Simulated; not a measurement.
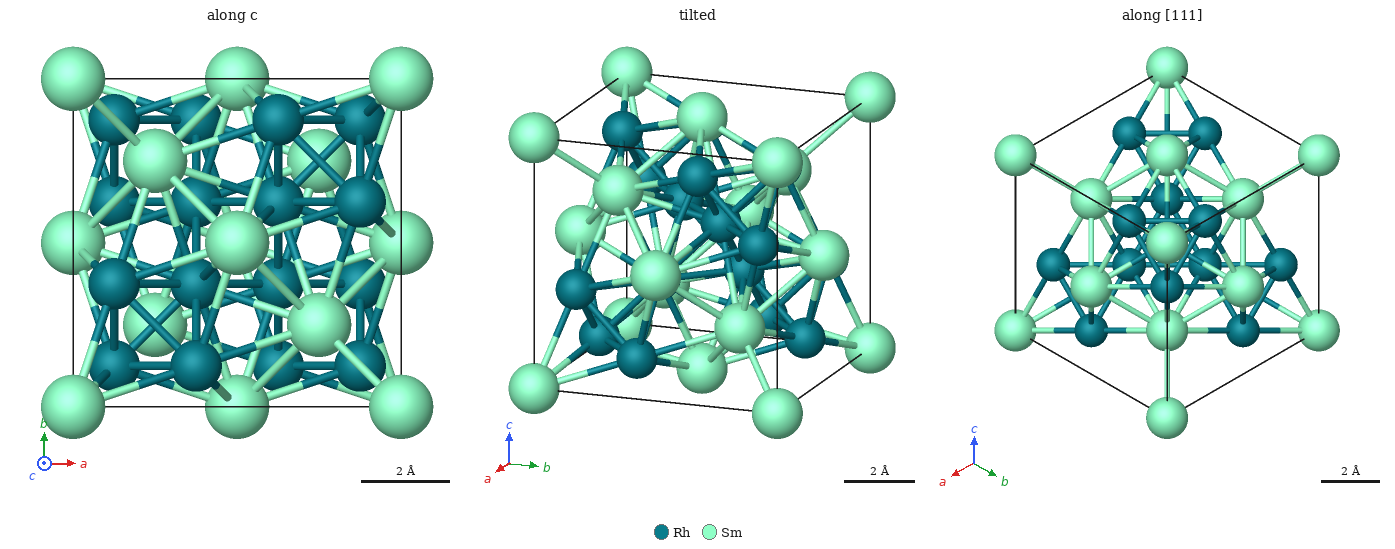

The image is a ball-and-stick drawing of a crystal, viewed along the c axis, slightly off an axis and along [111]. The edges of the conventional unit cell are marked.

The cell is given by a = 7.50 Å, b = 7.50 Å, c = 7.50 Å, α = 90.00°, β = 90.00°, γ = 90.00°.

Count the atoms and give the formula.

Answer. SmRh₂. The cell holds 8 Sm, 16 Rh, counting shared atoms by their share.

What kind of lattice is this?

Answer. Face-centred cubic.

Name the space group.

Answer. Fd-3m (No. 227), with Rh on 16d and Sm on 8a.

What is the name of this structure type?

Answer. Cubic Laves phase (C15, MgCu₂ type).

What is the coordination of Rh?

Answer. Each Rh has six Rh and six Sm (about 2.7 Å to Rh, 3.1 Å to Sm).

Describe the connectivity.

Answer. The bonds build a three-dimensional framework.

Where the cell comes from: a structure as deposited in the Crystallography Open Database, scaled to 99.8 % of the listed volume. No relaxation was applied. The program was used for an electronic-structure calculation on it.

At this level of theory the cell isn't at rest (compressed, at 9 GPa), so its distances can differ from those at equilibrium, the more so the softer the solid.

Time and hardware: the run behind this (12 atoms in its input) took 6.7 min on 2 threads (processor not recorded). The program was a development build.
